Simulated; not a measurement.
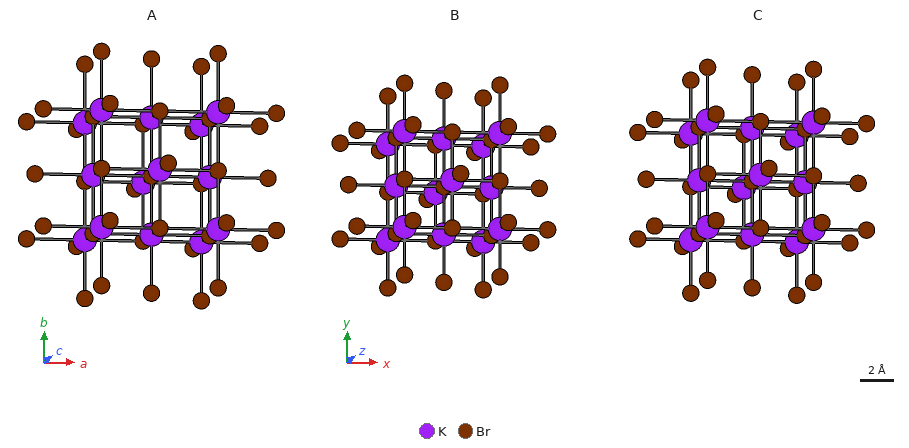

A scan of crystalline KBr (Fm-3m): the cell is strained equally along x and y, with the atoms kept at their fractional coordinates. x, y and z are the Cartesian axes of the input. The picture is a ball-and-stick view of the conventional cell (4 times the calculation's cell), seen along the c axis, with a slight tilt. Lengths and directions refer to the drawn axes.

Computed with DFT r2SCAN, scalar-relativistic, plane waves, PAW. Set-up: plane-wave cutoff 500 eV; k-point mesh 6 × 6 × 6; occupations gaussian; smearing width 0.05 eV; no spin polarisation. Energies (free energies at the smearing named) are counted from the cell as listed in its source, which wasn't relaxed.

Rank the frames from lowest to highest energy.

Lowest first: C (the strain 0.00, 0.0 meV/atom), A (the strain 0.10, 59.1 meV/atom), B (the strain −0.10, 167.2 meV/atom). Over the whole scan: of the computed points the lowest is at the strain 0.00, 0.0 meV/atom. The distortion takes the space group from Fm-3m to I4/mmm. At the strain −0.10 the cell of the drawing goes a 6.585 → 5.926 Å, b 6.585 → 5.926 Å.

Timing: 8 of the runs behind this (r2SCAN single point; inputs of 2 atoms) needed 5.1 to 7.7 s of wall time each (median 6.4 s), on one thread of Arm Neoverse N1 or Arm Neoverse V1. The hosts were shared with other jobs. The program was a development build.
